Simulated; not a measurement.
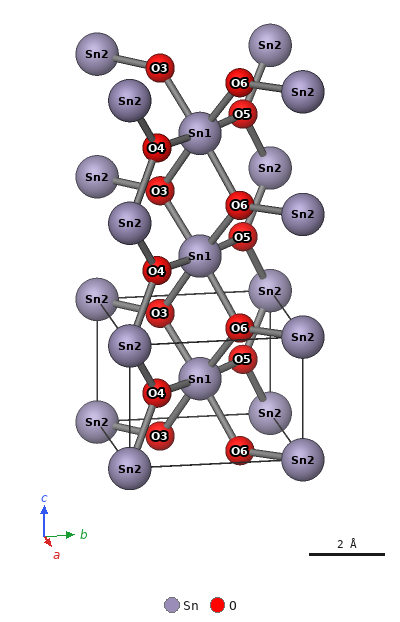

Fig. 1: The structure as given in the input (ball-and-stick view of the cell of the calculation, repeated 1 × 1 × 3, seen slightly off an axis; atoms are numbered from 1 in the order of the input). An atom can appear more than once, as a periodic image. Near neighbours in the periodic cell (some may lie outside the picture): Sn has 6 O at 2.04 to 2.22 Å; O has 3 Sn at 2.04 to 2.22 Å.

## SnO$_{2}$: single-point calculation

SnO$_{2}$ (6 atoms in the cell), computed with DFT LDA, scalar-relativistic, plane waves, PAW, PAW set soft_1, no spin polarisation.

The structure derives from a Materials Project entry. Figures and captions count atoms from 1; the log counts them from 0 in places.

### Input
```yaml
crystal:
  lattice:
    - [4.7201335122, 0.0, 0.0]
    - [0.0, 4.7206343096, 0.0]
    - [0.0, 0.0, 3.4120402756]
  atoms:
    - { symbol: Sn, position: [0.5, 0.5, 0.5036858593] }
    - { symbol: Sn, position: [0.0, 0.0, -0.0036858593] }
    - { symbol: O, position: [0.305992035, 0.3061675039, -0.023519652] }
    - { symbol: O, position: [0.805992035, 0.1938324961, 0.523519652] }
    - { symbol: O, position: [0.194007965, 0.8061675039, 0.523519652] }
    - { symbol: O, position: [0.694007965, 0.6938324961, -0.023519652] }
basis:
  ecutwfc: 520.0
kpoints:
  mp_grid: { grid: [6, 6, 8] }
hamiltonian:
  xc: lda
  pseudopotentials: { kind: paw, paw: { folder: soft_1 } }
scf:
  occupations: { method: gaussian, width: 0.05 }
output:
  forces: true
  stress: true
  eigenvalues: true
  write_density: true
  write_potential: true
  elf: true
  volumetric_format: npy
```

Hardware: 2 threads of Intel Xeon @ 2.90GHz (Ice Lake), 192 GiB of memory available, shared host.

Launch command:
```bash
dft run input.yaml --threads 2 --pin off --max-ram 4096MiB --backend cpu --events-out ev --progress --plain --runs-dir out
```

### Output
```
Warning: [file] the record states the generating functional pbe (its physics header spells it `PBE`), which answers neither for hamiltonian.xc's functional nor for the lda family's — results may be inconsistent (PPs are generated against a specific XC)
Warning: [file] the record states the generating functional pbe (its physics header spells it `PBE`), which answers neither for hamiltonian.xc's functional nor for the lda family's — results may be inconsistent (PPs are generated against a specific XC)
Engine: dft, x86_64-unknown-linux-gnu
Pseudopotentials: kind: paw
Pseudopotential: Sn, paw, valence charge 14, recommended cutoff 420 eV (normal), [file]
Pseudopotential: O, paw, valence charge 6, recommended cutoff 420 eV (normal), [file]
Functional definition: SPW92
  exchange = slater_x
  correlation = pw_c
Crystal: 6 atoms, lattice volume = 76.027 Å³
Basis set: ecut = 520 eV, 2069 PW (Γ)
Bands: 32, of which v1, the nominal top of the filled ones, is band 26 counted from 1 (25 counted from 0)
Symmetry: 4 space group operations
Space group: P21212 (ITA 18), of the structure as read, at distance tolerance 4.2e-5 Å
k-points: 80 of 288 (time reversal used)
Non-local potential: Sn, projectors of the file, l = 0: 2, l = 1: 2, l = 2: 2, l = 3: 1
Non-local potential: O, projectors of the file, l = 0: 2, l = 1: 2, l = 2: 1
PAW form: soft (Blöchl's): semilocal exchange-correlation on the pseudo side does not see the compensation charge
PAW frozen core: Sn, regenerated for the run's functional, and the local potential with it (the file was generated under x = pbe(κ = 0.804, μ = 0.2195149727645171), c = pbe(β = 0.06672455060314922))
PAW frozen core: O, regenerated for the run's functional, and the local potential with it (the file was generated under x = pbe(κ = 0.804, μ = 0.2195149727645171), c = pbe(β = 0.06672455060314922))
PAW one-centre angular grid: Sn, 590 points (default); XC on 64 Gauss nodes
PAW one-centre angular grid: O, 110 points (default); XC on 64 Gauss nodes
Initial density: superposition of atomic densities (chi_scale 0.1, normalization cell, long waves kept (reshape's long-wave potential 0.00 eV rms))
Initial wavefunctions: pseudopotential atomic-orbital guess
Functional: x = slater, c = lda
SCF iter   1: F=—  HF=-13980.560670 eV  |F-HF|=—  |Δ(HF+E_count)|=         —  Δρ=6.30e-2  dr2=2.15e0  ethr=3.10e-3  ⟨swp⟩=6.1  Hψ=11964  notcnv=0
preconditioner: auto → Resta (q_TF=auto, 2.561 Å⁻¹)  ε∞=3.6  [insulator: Δε(μ)=0.636 eV  Ē_g=19.130 eV  σ=0.050 eV  W_gap=1.00  n_scr=18 (ndim 8)  ℏωp=30.7 eV  f_vac=0.000  D(μ)=0.00/eV (n_scr^D=0)  ε∞_Penn≈3.6]
SCF iter   2: F=—  HF=-13980.126781 eV  |F-HF|=—  |Δ(HF+E_count)|=   4.34e-1  Δρ=3.25e-2  dr2=5.88e-1  ethr=3.10e-3  ⟨swp⟩=2.0  Hψ=3592  notcnv=0  defer=140
SCF iter   3: F=—  HF=-13979.970643 eV  |F-HF|=—  |Δ(HF+E_count)|=   1.56e-1  Δρ=4.21e-3  dr2=1.00e-2  ethr=1.13e-3  ⟨swp⟩=2.6  Hψ=4131  notcnv=0  defer=140
SCF iter   4: F=—  HF=-13979.969856 eV  |F-HF|=—  |Δ(HF+E_count)|=   7.87e-4  Δρ=8.84e-4  dr2=4.37e-4  ethr=1.93e-5  ⟨swp⟩=2.1  Hψ=3716  notcnv=0  defer=140
SCF iter   5: F=—  HF=-13979.969991 eV  |F-HF|=—  |Δ(HF+E_count)|=   1.35e-4  Δρ=2.52e-4  dr2=4.25e-5  ethr=8.40e-7  ⟨swp⟩=2.6  Hψ=4624  notcnv=0  defer=140
SCF iter   6: F=—  HF=-13979.969992 eV  |F-HF|=—  |Δ(HF+E_count)|=   1.46e-6  Δρ=5.41e-5  dr2=1.86e-6  ethr=8.17e-8  ⟨swp⟩=2.4  Hψ=3764  notcnv=0  defer=140
SCF iter   7: F=-13979.969992 eV  HF=-13979.969992 eV  |F-HF|=1.79e-8  |Δ(HF+E_count)|=   3.17e-7  Δρ=7.40e-6  dr2=4.45e-8  ethr=1.92e-10  ⟨swp⟩=14.8  Hψ=21603  notcnv=0
SCF 1 converged in 7 iterations: F = -13979.969992 eV  dr2 = 4.45e-8
  greatest PAW one-centre occupation: 0.997 electrons in one spin orbital (limit 2), on the Sn atom at site 0 (counted from 0), in its partial waves of l = 2
```

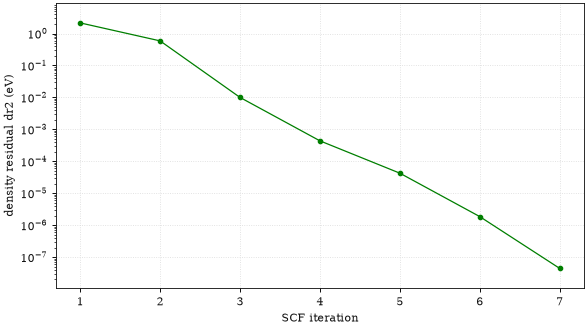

Fig. 2: Convergence of the self-consistent field: density residual dr2 against the SCF iteration. The residual falls at every step.

```
SCF converged after 7 iterations
Free energy (F): -13979.969992 eV
Harris-Foulkes:  -13979.969992 eV  (|F-HF|=1.79e-8)
Internal energy: -13979.969988 eV  (E = F + TS)
E sigma→0 (E₀):  -13979.969990 eV
Entropy (-TS):   -0.000004 eV (-0.001 meV/atom)
Fermi energy:    8.421123 eV
--- Per-component energies (eV) ---
  E_band       = -172.177032
  E_kinetic    = 1007.019977
  E_local      = -3242.251683  (includes V_loc(G=0)·N_el)
  E_nonlocal   = 517.109910
  E_hartree    = 1452.278466
  E_xc         = -527.245498
  E_vxc        = -519.549676  (∫ρ·V_xc dr)
  E_paw        = -9065.452961  (= ΣΔE_a)
  E_vpaw       = -839.059169  (= ΣTr[D̂ρ^β])
  E_aug_tail   = 0.001015  (compensation charges beyond the density's cutoff)
  E_ewald      = -4122.666681
  E_core_change = 1.237468  (= ΣΔE_core)
  E_smearing   = -0.000004  (= −TS)
  E_closure    = -0.000000  (closes the sum)
  Σ components = -13979.969992   (vs F -13979.969992, Δ=0.00e0)
--- Forces (eV/Å), atoms counted from 1 ---
  atom   1  Sn     0.00000000    -0.00000000    -0.85368838
  atom   2  Sn     0.00000000    -0.00000000     0.85368838
  atom   3  O      0.07965162     0.07881104     1.09921448
  atom   4  O      0.07965162    -0.07881104    -1.09921448
  atom   5  O     -0.07965162     0.07881104    -1.09921448
  atom   6  O     -0.07965162    -0.07881104     1.09921448
  max |Σ_I F_I| component: 1.39e-17 eV/Å
--- Stress (GPa, compression-positive) ---
       -7.755626       0.000000       0.000000
        0.000000      -7.760019      -0.000000
        0.000000      -0.000000     -22.504926
  P = ⅓ Tr σ = -12.6735 GPa (-126.735 kbar)
--- Band table (eV; the first three rows and the last of 80) ---
  k-point 0: bands = ["-12.5817", "-11.8713", "-11.7979", "-11.7979", "-11.7856", "-11.7746", "-11.6631", "-11.5887", "-11.5508", "-11.5508", "-10.0312", "-8.1505", "-8.1503", "-6.6119", "0.2976", "4.1632", "4.6143", "4.6168", "5.4100", "6.3161", "6.4593", "6.8862", "6.8864", "7.6731", "7.6735", "8.3216", "8.5206", "13.0043", "13.6726", "13.6733", "17.4403", "18.3413"]
  k-point 1: bands = ["-12.5346", "-11.8710", "-11.8710", "-11.8466", "-11.7722", "-11.7646", "-11.6588", "-11.5900", "-11.5624", "-11.5624", "-9.9375", "-8.0084", "-8.0083", "-6.7268", "0.2755", "4.1196", "4.7197", "4.7221", "5.2210", "5.5006", "6.4038", "6.4374", "6.4377", "7.6674", "7.6679", "8.1981", "9.5401", "13.2760", "14.2448", "14.2455", "16.9406", "18.9999"]
  k-point 2: bands = ["-12.4107", "-12.0350", "-12.0350", "-11.8677", "-11.7167", "-11.6987", "-11.6473", "-11.5944", "-11.5856", "-11.5855", "-9.6448", "-7.6758", "-7.6757", "-7.0742", "0.2826", "3.6815", "4.1417", "4.9475", "4.9486", "5.6312", "5.6325", "5.7628", "5.9674", "7.5533", "7.5540", "7.8550", "11.1158", "13.7483", "15.5310", "15.5315", "16.5960", "19.4510"]
  k-point 79: bands = ["-12.2513", "-12.2513", "-12.1018", "-12.1018", "-11.6167", "-11.6167", "-11.6087", "-11.6087", "-11.6071", "-11.6071", "-8.2055", "-8.2055", "-7.3151", "-7.3151", "0.4522", "0.4522", "3.5487", "3.5487", "5.7720", "5.7720", "6.1563", "6.1563", "7.5076", "7.5076", "7.6555", "7.6555", "12.3363", "12.3363", "16.5925", "16.5925", "18.0202", "18.0202"]
```

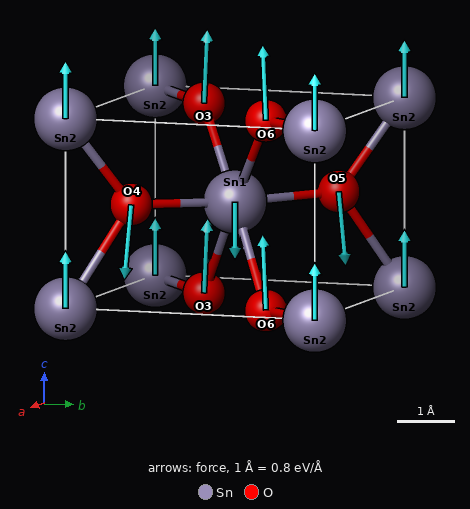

Fig. 3: Forces on the atoms as teal arrows (ball-and-stick view of the cell of the calculation, seen slightly off an axis; atoms are numbered from 1 in the order of the input). The largest act on all 4 O atoms (1.10 eV/Å); Sn1, Sn2 (0.85 eV/Å). The geometry is not a stationary point of this energy.

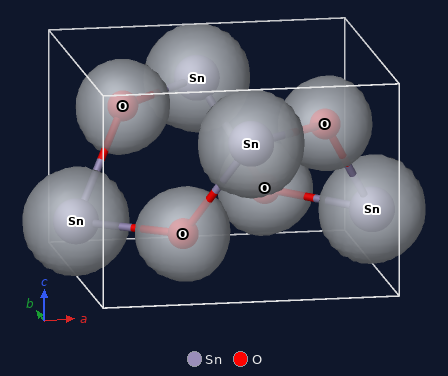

Fig. 4: Isosurface of the valence charge density (pseudo) at 1 e/Å³ (grey), seen slightly off an axis. Sticks mark near contacts. The outline is the cell set on symmetry axes. At this value the density breaks into separate islands; it holds about 70 % of the electrons treated as valence (semicore included). It is pinched off along the Sn–O (2.04 Å) and Sn–O (2.22 Å) contacts. On the grid the lowest density along these lines, outside the cores, is 0.67 e/Å³ (Sn–O, 2.04 Å) and 0.48 e/Å³ (Sn–O, 2.22 Å). The fields are those of the smooth PAW valence density.

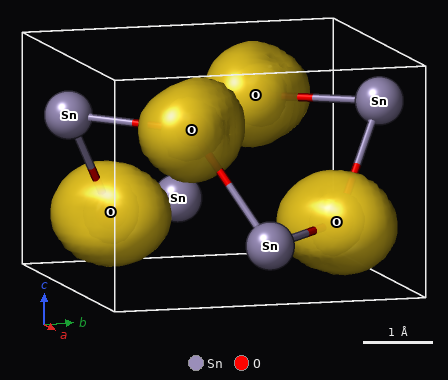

Fig. 5: Isosurface of the ELF at 0.75 (yellow), seen slightly off an axis. Only the valence region is drawn (cores and ρ < 0.01 e/Å³ removed). Sticks mark near contacts. The outline is the cell set on symmetry axes. Values along some short contacts: Sn–O (2.04 Å): the ELF is about 0.30 at the midpoint. Sn–O (2.22 Å): the ELF is about 0.25 at the midpoint.

### Key numbers

| quantity | value |
| --- | --- |
| outcome | converged |
| space group (tolerance 0.01 Å) | P-42₁m (113) |
| electrons treated | 52 |
| free energy | −13979.9700 eV |
| Fermi energy | 8.421 eV |
| gap on the k-point mesh | 0.20 eV |
| pressure | −12.67 GPa |
| largest force (length of the vector) | 1.105 eV/Å |
| wall time | 17 s (CPU time 32 s) |
| peak memory | 0.51 GiB |

### Remarks

The program warns: the PAW datasets were made with another functional.
